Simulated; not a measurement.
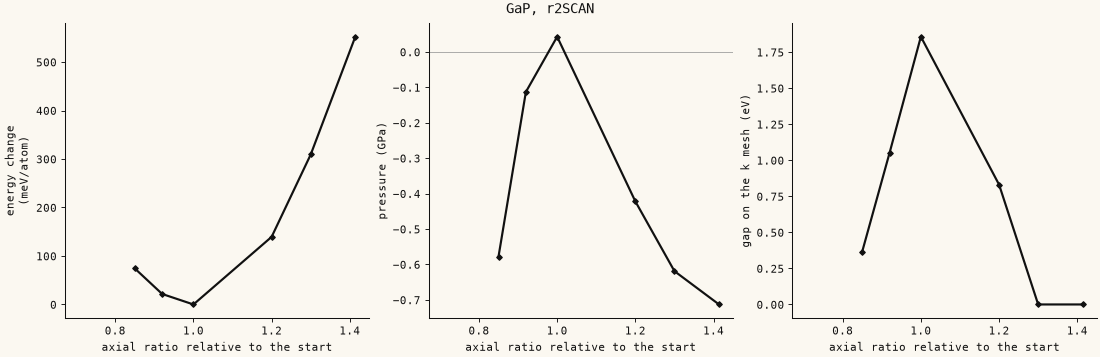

The plot gives the computed energy change, pressure and gap on the k mesh against relative axial ratio for GaP, space group F-43m (No. 216).

The given structure:
```yaml
crystal:
  lattice:
    - [0.00000, 2.72525, 2.72525]
    - [2.72525, 0.00000, 2.72525]
    - [2.72525, 2.72525, 0.00000]
  atoms:
    - { symbol: Ga, position: [0.00000, 0.00000, 0.00000] }
    - { symbol: P, position: [0.75000, 0.75000, 0.75000] }
```

Method: deformation of a crystal at fixed volume, lengths along the axis scaled against those across it, fractional coordinates fixed, by plane-wave density functional theory with PAW datasets, free energies less that of the undisturbed cell, pressure positive in compression; scalar-relativistic. Level: r2SCAN, no spin polarisation.

```
       setting                              value
   wave cutoff                             500 eV
        k mesh                           10×10×10
   occupations                           Gaussian
smearing width                            0.05 eV
       k shift             (0, 0, 0) (mesh steps)
         start                           as given
          path                         tetragonal
axis direction  (0, 0, 1) (Cartesian unit vector)
```

The points at relative axial ratio 0.707 and 0.780 are left out of the plot. What values does the calculation give there?

| axial ratio relative to the start | energy change (meV/atom) | pressure (GPa) | gap on the k mesh (eV) |
| --- | --- | --- | --- |
| 0.707 | 266 | −3.000 | 0.000 |
| 0.780 | 155 | −1.459 | 0.000 |

Note: gap closes along the scan on a mesh chosen for the insulator; reference crystal is not relaxed.

Time and hardware: 8 of the runs behind this (r2SCAN single point; inputs of 2 atoms) took 10 to 20 s of wall time each (median 19 s), on one thread of AMD EPYC (Zen 3). Launch command: `dft run input.yaml --threads 1 --pin off --max-ram 2560MiB --backend cpu --events-out ev --progress --plain --runs-dir out`. The hosts were shared, so the times are rough. The program was a development build.
